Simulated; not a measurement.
Input file:

```
crystal:
  lattice:
    - [3.81, 0.0, 0.0]
    - [-1.905, 3.2995567884, 0.0]
    - [0.0, 0.0, 6.26]
  atoms:
    - { symbol: Mg, position: [0.0, 0.0, 0.0] }
    - { symbol: Br, position: [0.3333333333, 0.6666666667, 0.25] }
    - { symbol: Br, position: [0.6564020355, 0.3036067739, 0.7486402348] }
basis:
  ecutwfc: 420
  fft_grid_basis: typed
kpoints:
  mp_grid: { grid: [9, 9, 6] }
hamiltonian:
  xc: pbesol
  pseudopotentials: { kind: paw }
scf:
  occupations: { method: gaussian, width: 0.05 }
output:
  forces: true
  stress: true
  eigenvalues: true
  bader: true
  write_density: true
  volumetric_format: npy
```

Command:

```sh
dft run input.yaml --threads 1 --pin off --max-ram 2560MiB --backend cpu --events-out ev --progress --plain --runs-dir out
```

The picture shows the cell of the calculation (origin moved) (a = 3.81 Å, b = 3.81 Å, c = 6.26 Å, α = 90.00°, β = 90.00°, γ = 120.00°).

Space group P-3m1. Not relaxed before the move (largest force component 0.4 eV/Å).

These are results of DFT PBEsol, scalar-relativistic, plane waves, PAW, not measurements.

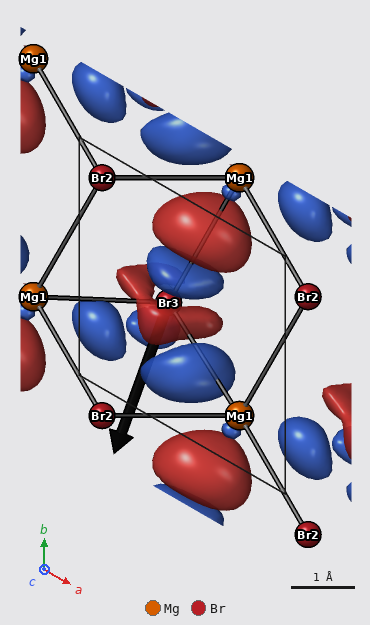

MgBr2. Br3 was moved by 0.10 Å roughly along [−1 −2 0] in the axes of the cell drawn (arrow, not to scale). Change of the density less the rigid motion of the neutral atom's own density: blue surfaces at +0.005 and red ones at −0.005 e/Å³, in the cell of the calculation (origin moved) seen along the c axis.

In a PAW calculation such maps are meaningful between the atoms, not at the nuclei.

**How do the electrons respond beyond following the atom?**

About 0.04 e is rearranged in the cell. Outside the cores the largest gain lies at the edge of the masked core of Br, and the largest loss, 0.017 e/Å³, lies 1.4 Å from a magnesium nucleus and 1.4 Å from a bromine one.

**How much does the computed force on the atom change?**

The force on it changes by 0.15 eV/Å along the move, against it: a stiffness of about 1.5 eV/Å² for this sublattice shift.

Run times: 78 s (moved atom) and 34 s (base cell), on 1 thread of Arm Neoverse N1 (shared host).
